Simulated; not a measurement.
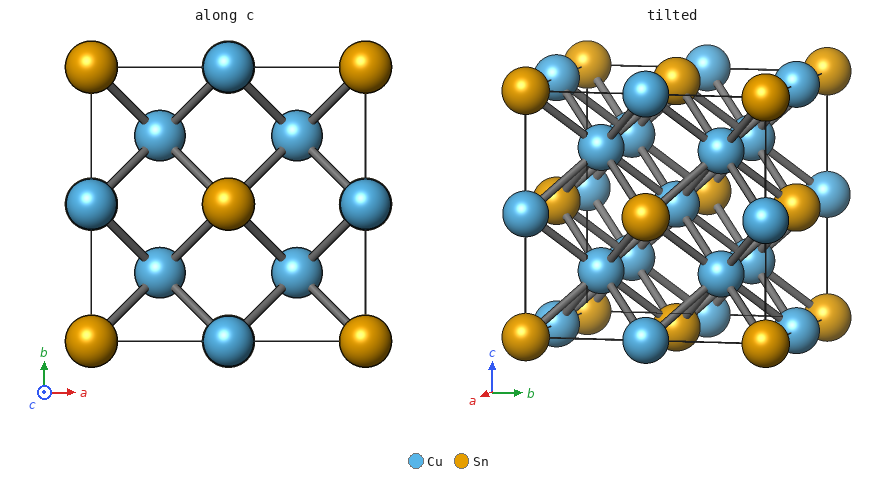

Drawn in the ball-and-stick manner and seen along the c axis and slightly off an axis. Lines trace the edges of the conventional unit cell.

Cu3Sn, space group Fm-3m (No. 225), a = 5.95 Å, b = 5.95 Å, c = 5.95 Å, α = 90.00°, β = 90.00°, γ = 90.00°.

Computed with DFT PBEsol, scalar-relativistic, plane waves, PAW. Settings: plane waves up to 420 eV, k-points about 0.15 Å⁻¹ apart, Gaussian smearing of 0.1 eV, no spin polarisation.

**Is the electronic structure metallic or gapped?**

No gap: in this calculation bands cross the Fermi level.

**What is the pressure at this volume?**

The computed pressure is 7.6 GPa (compressed: it would expand).

The starting point was a structure listed in the Materials Project. The cell was then strained or its atoms displaced on purpose. It was the input of a calculation with the program.

At this level of theory the cell isn't at rest (compressed, at 8 GPa), so its distances can differ from those at equilibrium, the more so the softer the solid.

Timing: the PBEsol single point behind this (4 atoms in its input) needed 18 s of wall time on one thread (processor not recorded). Launch command: `dft run input.yaml --threads 1 --pin off --max-ram 1331MiB --backend cpu --events-out ev --progress --plain --runs-dir out`. The program was a development build.
